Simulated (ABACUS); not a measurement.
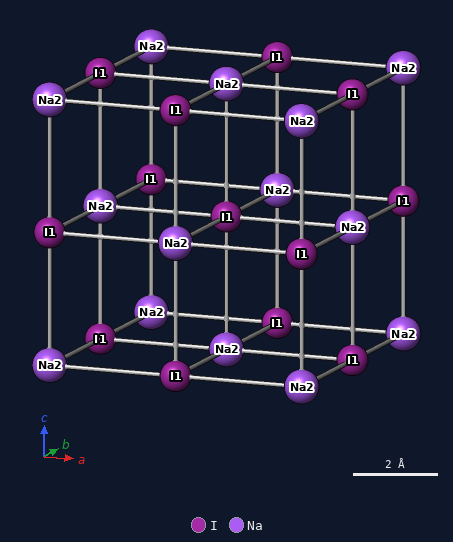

The input geometry (ball-and-stick view of the cell 4 times as large as that of the calculation, set on its symmetry axes, seen slightly off an axis; atoms are numbered from 1 in the order of the input).

# Electronic-structure run of NaI

NaI (Fm-3m, 2 atoms in the cell), computed with Kohn-Sham DFT of a periodic cell, B86bPBE, SPMS ONCV 1.0 PBE, no spin polarisation (ABACUS 3.10.1).

The structure derives from an entry of the Crystallography Open Database. It belongs to a series of runs on one base structure; here: bands on the converged density.

## Input file
```
INPUT_PARAMETERS
suffix              NaI
calculation         nscf
basis_type          pw
pseudo_dir          ./
symmetry            -1
dft_functional      GGA_X_B86_MGC+GGA_C_PBE
ecutwfc             89.0
pseudo_rcut         10
nspin               1
nbands              18
ks_solver           dav
smearing_method     fd
smearing_sigma      0.00367493
scf_thr             1e-08
scf_nmax            100
mixing_type         broyden
mixing_beta         0.7
init_chg            file
pw_diag_thr         1e-07
out_band            1
kpar                4
```

## File STRU
```
ATOMIC_SPECIES
I 126.9045 53_I_7_2.3_2.5_pbe_n_v1.0.upf
Na 22.9898 11_Na_9_1.8_2.2_pbe_v1.0.upf

LATTICE_CONSTANT
1.8897261246

LATTICE_VECTORS
0.0000000000 3.2364000000 3.2364000000
3.2364000000 0.0000000000 3.2364000000
3.2364000000 3.2364000000 0.0000000000

ATOMIC_POSITIONS
Direct

I
0.0
1
0.5000000000 0.5000000000 0.5000000000 1 1 1

Na
0.0
1
0.0000000000 0.0000000000 0.0000000000 1 1 1
```

## File KPT
```
K_POINTS
12
Line
0.00000000 0.00000000 0.00000000 10 // G
0.50000000 0.00000000 0.50000000 10 // X
0.50000000 0.25000000 0.75000000 10 // W
0.37500000 0.37500000 0.75000000 10 // K
0.00000000 0.00000000 0.00000000 10 // G
0.50000000 0.50000000 0.50000000 10 // L
0.62500000 0.25000000 0.62500000 10 // U
0.50000000 0.25000000 0.75000000 10 // W
0.50000000 0.50000000 0.50000000 10 // L
0.37500000 0.37500000 0.75000000 1 // K
0.62500000 0.25000000 0.62500000 10 // U
0.50000000 0.00000000 0.50000000 1 // X
```

Run as:
```bash
OMP_NUM_THREADS=1 mpirun -np 4 abacus > log
```

## What the program printed
```
ABACUS v3.10.1

               Atomic-orbital Based Ab-initio Computation at UStc

 ------------------------------------------------------------------------------------

 READING GENERAL INFORMATION
                           global_out_dir = OUT.NaI/
                           global_in_card = INPUT
                               pseudo_dir = ./
                              orbital_dir =
                                    DSIZE = 4
                                    GSIZE = 1

 READING UNITCELL INFORMATION
                                    ntype = 2
                  lattice constant (Bohr) = 1.88973
              lattice constant (Angstrom) = 1

 READING ATOM TYPE 1
                               atom label = I
                      L=0, number of zeta = 1
                      L=1, number of zeta = 1
                      L=2, number of zeta = 1
             number of atom for this type = 1

 READING ATOM TYPE 2
                               atom label = Na
                      L=0, number of zeta = 1
                      L=1, number of zeta = 1
                      L=2, number of zeta = 1
             number of atom for this type = 1

                        TOTAL ATOM NUMBER = 2
DIRECT COORDINATES
    atom                   x                   y                   z     mag                  vx                  vy                  vz
taud_I1            0.5000000000        0.5000000000        0.5000000000  0.0000        0.0000000000        0.0000000000        0.0000000000
taud_Na1            0.0000000000        0.0000000000        0.0000000000  0.0000        0.0000000000        0.0000000000        0.0000000000

                          Volume (Bohr^3) = 457.523
                             Volume (A^3) = 67.7979

 Lattice vectors: (Cartesian coordinate: in unit of a_0)
                   +0             +3.2364             +3.2364
              +3.2364                  +0             +3.2364
              +3.2364             +3.2364                  +0
 Reciprocal vectors: (Cartesian coordinate: in unit of 2 pi/a_0)
            -0.154493           +0.154493           +0.154493
            +0.154493           -0.154493           +0.154493
            +0.154493           +0.154493           -0.154493
 The esolver type has been set to : ksdft_pw

                PAO radial cut off (Bohr) = 10

 Read in pseudopotential file is 53_I_7_2.3_2.5_pbe_n_v1.0.upf
                     pseudopotential type = NC
          exchange-correlation functional = PBE
                 nonlocal core correction = 1
                        valence electrons = 7
                                     lmax = 2
                           number of zeta = 2
                     number of projectors = 6
                           L of projector = 0
                           L of projector = 0
                           L of projector = 1
                           L of projector = 1
                           L of projector = 2
                           L of projector = 2
 XC functional updated to : GGA_X_B86_MGC+GGA_C_PBE
          exchange-correlation functional = GGA_X_B86_MGC+GGA_C_PBE
                PAO radial cut off (Bohr) = 10

 Read in pseudopotential file is 11_Na_9_1.8_2.2_pbe_v1.0.upf
                     pseudopotential type = NC
          exchange-correlation functional = PBE
                 nonlocal core correction = 0
                        valence electrons = 9
                                     lmax = 1
                           number of zeta = 3
                     number of projectors = 4
                           L of projector = 0
                           L of projector = 0
                           L of projector = 1
                           L of projector = 1
 XC functional updated to : GGA_X_B86_MGC+GGA_C_PBE
          exchange-correlation functional = GGA_X_B86_MGC+GGA_C_PBE
     initial pseudo atomic orbital number = 9

 SETUP THE ELECTRONS NUMBER
             electron number of element I = 7
       total electron number of element I = 7
            electron number of element Na = 9
      total electron number of element Na = 9
            AUTOSET number of electrons:  = 16
                           occupied bands = 8
                                   NBANDS = 18
                                   NLOCAL = 18

%%%%%%%%%%%%%%%%%%%%%%%%%%%%%%%%%%%%%%%%%%%%%%%%%%%%%%%%%%%%%%%%%%%%%%%%%%%%%%%%%%%%%%%%%%%%%%%%%%%%%%%%%%
 Warning: the number of valence electrons in pseudopotential > 1 for Na: [Ne] 3s1
 Pseudopotentials with additional electrons can yield (more) accurate outcomes, but may be less efficient.
 If you're confident that your chosen pseudopotential is appropriate, you can safely ignore this warning.
%%%%%%%%%%%%%%%%%%%%%%%%%%%%%%%%%%%%%%%%%%%%%%%%%%%%%%%%%%%%%%%%%%%%%%%%%%%%%%%%%%%%%%%%%%%%%%%%%%%%%%%%%%

 SETUP THE PLANE WAVE BASIS
 energy cutoff for charge/potential (unit:Ry) = 356
            fft grid for charge/potential = [ 54, 54, 54 ]
                        fft grid division = [ 1, 1, 1 ]
        big fft grid for charge/potential = [ 54, 54, 54 ]
                                     nbxx = 157464
                                     nrxx = 157464

 SETUP PLANE WAVES FOR CHARGE/POTENTIAL
                    number of plane waves = 51733
                         number of sticks = 1813

 PARALLEL PW FOR CHARGE/POTENTIAL
     PROC   COLUMNS(POT)             PW
        1           1813          51733
 --------------- sum -------------------
        1           1813          51733
                            number of |g| = 453
                                  max |g| = 32.174
                                  min |g| = 0

----------- Double Check Mixing Parameters Begin ------------
mixing_type: broyden
mixing_beta: 0.7
mixing_gg0: 1
mixing_gg0_min: 0.1
mixing_ndim: 8
----------- Double Check Mixing Parameters End ------------

 SETUP K-POINTS
                                    nspin = 1
                                   nkstot = 102
K-POINTS DIRECT COORDINATES
 KPOINTS    DIRECT_X    DIRECT_Y    DIRECT_Z  WEIGHT
       1  0.00000000  0.00000000  0.00000000  1.0000
       2  0.05000000  0.00000000  0.05000000  1.0000
       3  0.10000000  0.00000000  0.10000000  1.0000
       4  0.15000000  0.00000000  0.15000000  1.0000
       5  0.20000000  0.00000000  0.20000000  1.0000
       6  0.25000000  0.00000000  0.25000000  1.0000
       7  0.30000000  0.00000000  0.30000000  1.0000
       8  0.35000000  0.00000000  0.35000000  1.0000
       9  0.40000000  0.00000000  0.40000000  1.0000
      10  0.45000000  0.00000000  0.45000000  1.0000
      11  0.50000000  0.00000000  0.50000000  1.0000
      12  0.50000000  0.02500000  0.52500000  1.0000
      13  0.50000000  0.05000000  0.55000000  1.0000
      14  0.50000000  0.07500000  0.57500000  1.0000
      15  0.50000000  0.10000000  0.60000000  1.0000
      16  0.50000000  0.12500000  0.62500000  1.0000
      17  0.50000000  0.15000000  0.65000000  1.0000
      18  0.50000000  0.17500000  0.67500000  1.0000
      19  0.50000000  0.20000000  0.70000000  1.0000
      20  0.50000000  0.22500000  0.72500000  1.0000
      21  0.50000000  0.25000000  0.75000000  1.0000
      22  0.48750000  0.26250000  0.75000000  1.0000
      23  0.47500000  0.27500000  0.75000000  1.0000
      24  0.46250000  0.28750000  0.75000000  1.0000
      25  0.45000000  0.30000000  0.75000000  1.0000
      26  0.43750000  0.31250000  0.75000000  1.0000
      27  0.42500000  0.32500000  0.75000000  1.0000
      28  0.41250000  0.33750000  0.75000000  1.0000
      29  0.40000000  0.35000000  0.75000000  1.0000
      30  0.38750000  0.36250000  0.75000000  1.0000
[... 72 further k points ...]

           k-point number in this process = 26
       minimum distributed K point number = 25

[... K-POINTS CARTESIAN COORDINATES: 26 rows ...]

[... K-POINTS DIRECT COORDINATES: 26 rows ...]

 SETUP PLANE WAVES FOR WAVE FUNCTIONS
     energy cutoff for wavefunc (unit:Ry) = 89
              fft grid for wave functions = [ 54, 54, 54 ]
                    number of plane waves = 7799
                         number of sticks = 511

 PARALLEL PW FOR WAVE FUNCTIONS
     PROC   COLUMNS(POT)             PW
        1            511           7799
 --------------- sum -------------------
        1            511           7799

 SETUP NONLOCAL PSEUDOPOTENTIALS IN PLANE WAVE BASIS
 I non-local projectors:
 projector 1 L=0
 projector 2 L=0
 projector 3 L=1
 projector 4 L=1
 projector 5 L=2
 projector 6 L=2
 Na non-local projectors:
 projector 1 L=0
 projector 2 L=0
 projector 3 L=1
 projector 4 L=1
      TOTAL NUMBER OF NONLOCAL PROJECTORS = 26

 Init Non-Local PseudoPotential table :
 Init Non-Local-Pseudopotential done.

                                     npwx = 6588

 Make real space PAO into reciprocal space.
       max mesh points in Pseudopotential = 1001
     dq(describe PAO in reciprocal space) = 0.01
                                    max q = 1136

 number of pseudo atomic orbitals for I is 2
WARNING: norm of atomic wavefunction # 2 of atomic type I is 0.999992, renormalized

 number of pseudo atomic orbitals for Na is 3
WARNING: norm of atomic wavefunction # 3 of atomic type Na is 0.996862, renormalized

 -------------------------------------------
 NONSELF-CONSISTENT
 -------------------------------------------
                                 init_chg = file
 try to read charge from file
 Read in the charge density: OUT.NaI//NaI-CHARGE-DENSITY.restart

 PW ALGORITHM --------------- ION=   1  ELEC=   1--------------------------------

 k(1/102) Iter steps (avg)=11 threshold=1e-07

 k(2/102) Iter steps (avg)=12 threshold=1e-07

 k(3/102) Iter steps (avg)=12 threshold=1e-07
 k(4/102) Iter steps (avg)=12 threshold=1e-07

 k(5/102) Iter steps (avg)=13 threshold=1e-07
 k(6/102) Iter steps (avg)=14 threshold=1e-07
 k(7/102) Iter steps (avg)=16 threshold=1e-07
 k(8/102) Iter steps (avg)=18 threshold=1e-07
 k(9/102) Iter steps (avg)=19 threshold=1e-07
 k(10/102) Iter steps (avg)=19 threshold=1e-07
 k(11/102) Iter steps (avg)=15 threshold=1e-07
 k(12/102) Iter steps (avg)=18 threshold=1e-07
 k(13/102) Iter steps (avg)=19 threshold=1e-07

 k(14/102) Iter steps (avg)=20 threshold=1e-07

 k(15/102) Iter steps (avg)=20 threshold=1e-07

 k(16/102) Iter steps (avg)=21 threshold=1e-07

 k(17/102) Iter steps (avg)=18 threshold=1e-07

 k(18/102) Iter steps (avg)=20 threshold=1e-07

 k(19/102) Iter steps (avg)=20 threshold=1e-07

 k(20/102) Iter steps (avg)=24 threshold=1e-07

 k(21/102) Iter steps (avg)=21 threshold=1e-07
 k(22/102) Iter steps (avg)=22 threshold=1e-07
 k(23/102) Iter steps (avg)=20 threshold=1e-07
 k(24/102) Iter steps (avg)=20 threshold=1e-07
 k(25/102) Iter steps (avg)=20 threshold=1e-07
 k(26/102) Iter steps (avg)=20 threshold=1e-07
[... levels at 26 k points of this process ...]

 Density error is 0.00000000000
                          Error Threshold = 1.00000000000e-07
----------------------------------------------------------
     Energy           Rydberg                 eV
----------------------------------------------------------
 E_KohnSham     -109.7172546182      -1492.7798317246
 E_KS(sigma->0) -109.7172546182      -1492.7798317246
 E_Harris       -109.7172546182      -1492.7798317246
 E_band         -17.0584215799       -232.0917323725
 E_one_elec     -64.2093468097       -873.6129814702
 E_Hartree      34.7993427185        473.4693476262
 E_xc           -20.3539109968       -276.9291661408
 E_Ewald        -59.9533395302       -815.7070317397
 E_entropy(-TS) -0.0000000000        -0.0000000000
 E_descf        0.0000000000         0.0000000000
 E_exx          0.0000000000         0.0000000000
 E_Fermi        0.3035165473         4.1295544808
----------------------------------------------------------

 charge density convergence is achieved
 final etot is -1492.7798317 eV
 EFERMI = 4.1295544808 eV

 STATE ENERGY(eV) AND OCCUPATIONS    NSPIN == 1
 1/26 kpoint (Cartesian) = 0.0000 0.0000 0.0000 (6423 pws)
       1       -48.6412      0.0196078
       2       -20.5593      0.0196078
       3       -20.5593      0.0196078
       4       -20.5593      0.0196078
       5       -9.04726      0.0196078
       6        1.97502      0.0196078
       7        1.97502      0.0196078
       8        1.97502      0.0196078
       9        5.64251    1.41602e-15
      10        9.95075    5.37260e-53
      11        9.95075    5.37260e-53
      12        9.95075    5.37259e-53
      13        11.8087    3.91017e-69
      14        11.8087    3.91016e-69
      15        12.5211    2.53733e-75
      16        13.6965    1.56616e-85
      17        13.6965    1.56616e-85
      18        13.6965    1.56615e-85

 2/26 kpoint (Cartesian) = 0.0000 0.015449 0.0000 (6451 pws)
       1       -48.6412      0.0196078
       2       -20.5594      0.0196078
       3       -20.5593      0.0196078
       4       -20.5593      0.0196078
       5       -9.03785      0.0196078
       6        1.88550      0.0196078
       7        1.95341      0.0196078
       8        1.95341      0.0196078
       9        5.77182    1.06630e-16
      10        9.80616    9.68483e-52
      11        10.0109    1.61293e-53
      12        10.0109    1.61293e-53
      13        11.5154    1.38024e-66
      14        11.8380    2.17663e-69
      15        12.7348    3.53667e-77
      16        13.7536    4.99622e-86
      17        13.7536    4.99622e-86
      18        13.9612    7.87367e-88

 3/26 kpoint (Cartesian) = 0.0000 0.030899 0.0000 (6467 pws)
       1       -48.6412      0.0196078
       2       -20.5597      0.0196078
       3       -20.5594      0.0196078
       4       -20.5594      0.0196078
       5       -9.01049      0.0196078
       6        1.65476      0.0196078
       7        1.89198      0.0196078
       8        1.89198      0.0196078
       9        6.11559    1.10129e-19
      10        9.47109    7.87800e-49
      11        10.1866    4.80505e-55
      12        10.1866    4.80503e-55
      13        10.9165    2.19726e-61
      14        11.9254    3.79234e-70
      15        13.2769    6.90797e-82
      16        13.9260    1.59214e-87
      17        13.9260    1.59214e-87
      18        14.4924        0.00000

 4/26 kpoint (Cartesian) = 0.0000 0.046348 0.0000 (6467 pws)
       1       -48.6412      0.0196078
       2       -20.5602      0.0196078
       3       -20.5596      0.0196078
       4       -20.5596      0.0196078
       5       -8.96780      0.0196078
       6        1.35546      0.0196078
       7        1.79989      0.0196078
       8        1.79989      0.0196078
       9        6.57628    1.09765e-23
      10        9.08056    1.94331e-45
      11        10.2928    5.74600e-56
      12        10.4647    1.84414e-57
      13        10.4647    1.84413e-57
      14        12.0692    2.13657e-71
      15        14.0124    2.82810e-88
      16        14.2158        0.00000
      17        14.2158        0.00000
      18        15.0716        0.00000

 5/26 kpoint (Cartesian) = 0.0000 0.061797 0.0000 (6478 pws)
       1       -48.6412      0.0196078
       2       -20.5608      0.0196078
       3       -20.5598      0.0196078
       4       -20.5598      0.0196078
       5       -8.91386      0.0196078
       6        1.04549      0.0196078
       7        1.68945      0.0196078
       8        1.68945      0.0196078
       9        7.02758    1.31965e-27
      10        8.70219    3.75813e-42
      11        9.80222    1.04788e-51
      12        10.8274    1.30409e-60
      13        10.8274    1.30409e-60
      14        12.2663    4.14819e-73
      15        14.6252        0.00000
      16        14.6252        0.00000
      17        14.8729        0.00000
      18        15.6631        0.00000

 6/26 kpoint (Cartesian) = 0.0000 0.077246 0.0000 (6454 pws)
       1       -48.6412      0.0196078
       2       -20.5614      0.0196078
       3       -20.5601      0.0196078
       4       -20.5601      0.0196078
       5       -8.85391      0.0196078
       6       0.759714      0.0196078
       7        1.57348      0.0196078
       8        1.57348      0.0196078
       9        7.28326    7.93724e-30
      10        8.36438    3.22996e-39
      11        9.63248    3.12308e-50
      12        11.2557    2.48422e-64
      13        11.2557    2.48422e-64
      14        12.5110    3.10769e-75
      15        15.1525        0.00000
      16        15.1525        0.00000
      17        15.8296        0.00000
      18        16.2790        0.00000

[... levels at 20 further k points ...]

 --------------------------------------------
 !FINAL_ETOT_IS -1492.779831724582 eV
 --------------------------------------------

 Output bands in file: OUT.NaI/BANDS_1.dat
```

## Standard output
```
ABACUS v3.10.1

               Atomic-orbital Based Ab-initio Computation at UStc

 dft_functional readin is: GGA_X_B86_MGC+GGA_C_PBE
 dft_functional in pseudopot file is: PBE
 Please make sure this is what you need
 dft_functional readin is: GGA_X_B86_MGC+GGA_C_PBE
 dft_functional in pseudopot file is: PBE
 Please make sure this is what you need

%%%%%%%%%%%%%%%%%%%%%%%%%%%%%%%%%%%%%%%%%%%%%%%%%%%%%%%%%%%%%%%%%%%%%%%%%%%%%%%%%%%%%%%%%%%%%%%%%%%%%%%%%
 Warning: the number of valence electrons in pseudopotential > 1 for Na: [Ne] 3s1
 Pseudopotentials with additional electrons can yield (more) accurate outcomes, but may be less efficient.
 If you're confident that your chosen pseudopotential is appropriate, you can safely ignore this warning.
%%%%%%%%%%%%%%%%%%%%%%%%%%%%%%%%%%%%%%%%%%%%%%%%%%%%%%%%%%%%%%%%%%%%%%%%%%%%%%%%%%%%%%%%%%%%%%%%%%%%%%%%%

 UNIFORM GRID DIM        : 54 * 54 * 54
 UNIFORM GRID DIM(BIG)   : 54 * 54 * 54
func,idGGA_X_B86_MGC 105
func,idGGA_C_PBE 130
 ---------------------------------------------------------
 ---------------------------------------------------------
 SPIN    KPOINTS         PROCESSORS  THREADS
 1       102             4           4
 ---------------------------------------------------------
 Use plane wave basis
 ---------------------------------------------------------
 ELEMENT NATOM       XC
 I       1
 Na      1
 ---------------------------------------------------------
 Initial plane wave basis and FFT box
 ---------------------------------------------------------
 -------------------------------------------
 NONSELF-CONSISTENT :
 -------------------------------------------
 START CHARGE      : file
 ITER       ETOT/eV          EDIFF/eV         DRHO     TIME/s
 DA1     -1.49277983e+03   0.00000000e+00   0.0000e+00  13.66
```

## Results in brief

| quantity | value |
| --- | --- |
| outcome | converged |
| space group (tolerance 0.01 Å) | Fm-3m (225) |
| electrons treated | 16 |
| Fermi energy of the self-consistent step | 3.787 eV |
| gap on the band path | 3.67 eV |
| hardware | 4 threads of AMD EPYC (Zen 4), 16 GiB of memory available, shared host |
| wall time | 14 s (CPU time 58 s) |
| peak memory | 0.68 GiB |
